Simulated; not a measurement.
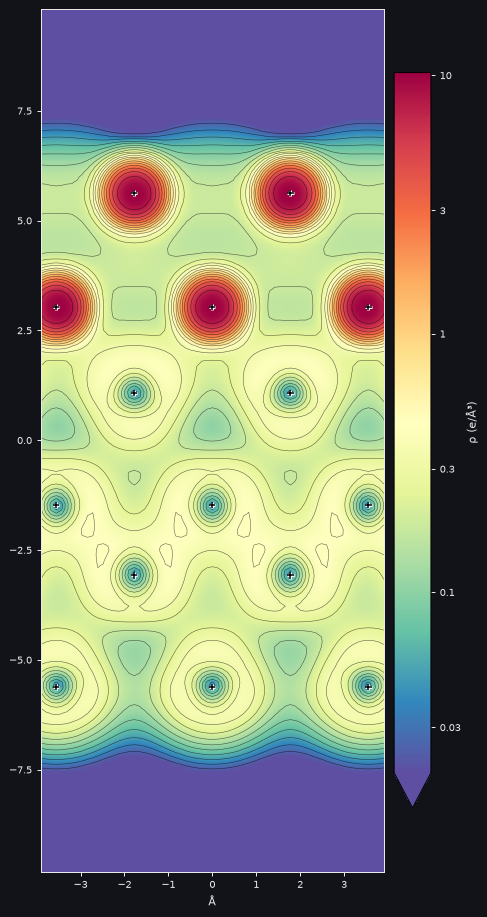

The valence charge density (pseudo) on a plane through atoms (crosses mark nuclei in the plane).

Level of theory: DFT PBEsol, scalar-relativistic, plane waves, PAW.

Candidates:
A. InAs, a = 4.30 Å, b = 4.30 Å, c = 12.30 Å, α = 90.00°, β = 98.05°, γ = 90.00°. Space group Pm; not relaxed (largest force 1.5 eV/Å).
B. TiSi₂ (slab), a = 3.52 Å, b = 3.56 Å, c = 28.38 Å, α = 90.00°, β = 90.00°, γ = 90.00°. Relaxed with some atoms or directions held in place (force components of up to 0.9 eV/Å remain); computed without spin polarisation.

Which system is this?

Answer. Candidate B: TiSi₂ on the (100) plane of the calculation cell, a cut from vacuum to vacuum, which holds Si and Ti. Si–Si (2.39 Å): ρ is about 0.45 e/Å³ halfway.

Of two timed runs behind this (inputs of 8 to 12 atoms), the shorter needed 4.1 min of wall time and the longer 4.2 min, on 1 to 2 threads of Intel Xeon Platinum 8375C (Ice Lake). The hosts were shared, and the program was a development build.
